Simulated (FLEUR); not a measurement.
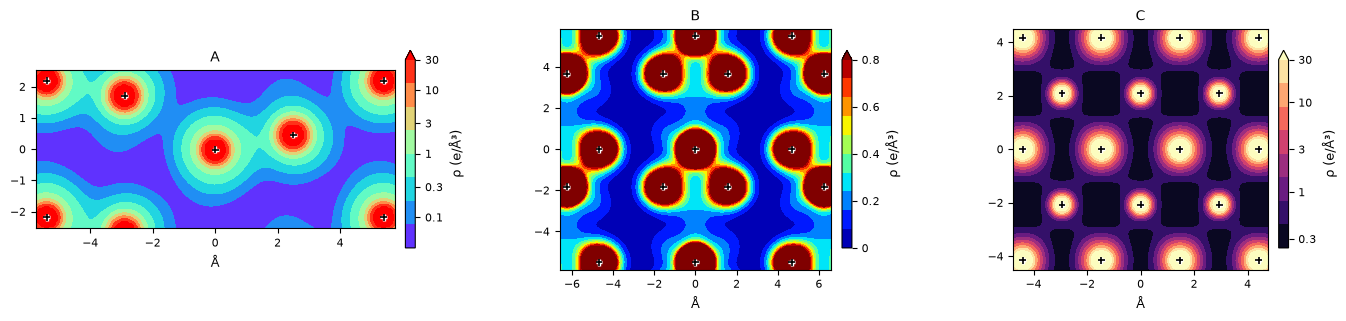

The total electron density of 3 systems, each on a plane through atoms (crosses mark nuclei in the plane).

Method: Kohn-Sham DFT of a periodic cell, PBE, all-electron in FLEUR.

System 1: WS₂, the (110) plane of the conventional cell. Space group P6₃/mmc.

```
W S
1.0
     3.18000    0.00000    0.00000
    -1.59000    2.75396    0.00000
     0.00000    0.00000   12.50000
W S
2 4
Direct
  0.66667 0.33333 0.75000
  0.33333 0.66667 0.25000
  0.66667 0.33333 0.37500
  0.33333 0.66667 0.87500
  0.66667 0.33333 0.12500
  0.33333 0.66667 0.62500
```

System 2: SiOs, the (101) plane of the conventional cell. Space group Pm-3m; a cell that goes back to a database of computed crystals (as listed there, or changed since), not necessarily the ambient phase.

```
Os Si
1.0
     2.93779    0.00000    0.00000
     0.00000    2.93779    0.00000
     0.00000    0.00000    2.93779
Os Si
1 1
Direct
  0.00000 0.00000 0.00000
  0.50000 0.50000 0.50000
```

System 3: GeSe, the (010) plane of the conventional cell. Space group Pnma.

Which map belongs to which system?

Panel A is system 3, GeSe: the plane holds Se and Ge. Ge–Se (2.54 Å): the density is about 0.46 e/Å³ at the midpoint. Panel B is system 1, WS₂: the plane holds W and S. W–S (2.41 Å): ρ at the midpoint is about 0.63 e/Å³. Panel C is system 2, SiOs: the plane holds Os and Si. Si–Os (2.54 Å): ρ is about 0.5 e/Å³ halfway.

Wall time of the runs: PBE band structure (8 atoms), 16 min on one thread of Intel Xeon 6975P-C (Granite Rapids); PBE single point (2 runs, 2 to 6 atoms), 88 s to 50 min each on one thread of Arm Neoverse V1. Launch command of the longest: `inpgen -f crystal.txt -profile fastHighL; fleur_MPI`. This isn't a like-for-like benchmark. The hosts were shared with other jobs.
